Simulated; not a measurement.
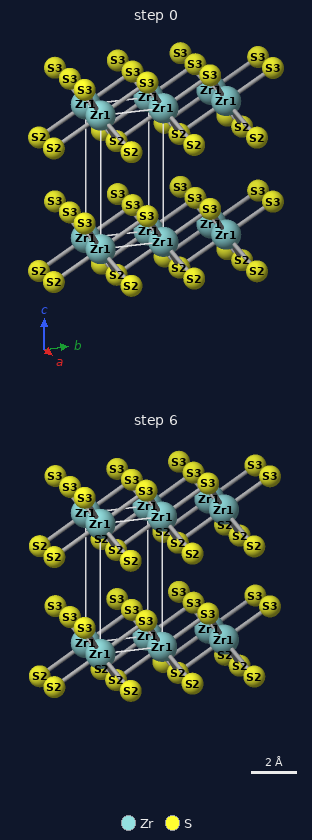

The structure of crystalline ZrS$_{2}$ (built on the database structure type) before (top) and after (bottom) a relaxation, at one scale.

Style: ball-and-stick. Shown: the cell of the calculation, repeated 1 × 2 × 1 with one cell outlined, slightly off an axis.

Level of theory: DFT, PBEsol, plane waves, PAW.

Input file:
```yaml
crystal:
  lattice:
    - [3.6913825498, 0.0, 0.0]
    - [-1.8456912749, 3.1968310632, 0.0]
    - [0.0, 0.0, 6.04107701]
  atoms:
    - { symbol: Zr, position: [0.0, 0.0, 0.0] }
    - { symbol: S, position: [0.66666667, 0.33333333, 0.76209003] }
    - { symbol: S, position: [0.33333333, 0.66666667, 0.23790997] }
kpoints:
  mp_grid: { grid: [6, 6, 4] }
hamiltonian:
  xc: pbesol
scf:
  occupations: { method: fermi_dirac, width: 0.03 }
relax:
  f_tol: 0.01
  cell: {}
  max_steps: 120
```

Run as
```bash
dft run input.yaml --threads 2 --pin off --max-ram 2211MiB --backend cpu --events-out ev --progress --plain --runs-dir out
```

Question: What changed between the two?

Answer: The energy falls by 22.2 meV per cell of the calculation in 5 accepted moves (6 points after the start). Largest force component: 0.16 eV/Å at the start, 0.0039 eV/Å at the end. Pressure: −2.47 GPa at the start and −0.02 GPa at the end. At 1 point the geometry stayed and the basis and grid were re-selected for the new cell (energy shift of 0.3 meV per cell of the calculation at most each time). The largest moves relative to the cell, 0.051 Å, are those of S2 and S3. S3 goes along +c. Zr stays in place. The drawn cell changes as follows: a = b 3.691 → 3.632 Å (−1.6 %), c 6.041 → 5.882 Å (−2.6 %); the volume changes by −5.7 %. Near-neighbour distances that change, for instance: Zr1–S2 2.571 → 2.550 Å. The space group stays P-3m1 (No. 164). The run took 5 s on 2 threads of Arm Neoverse V2 (shared host), peak memory 0.34 GiB.

Limits of the set-up: without a dispersion correction the spacing of layers or molecules that only dispersion holds together is unreliable.
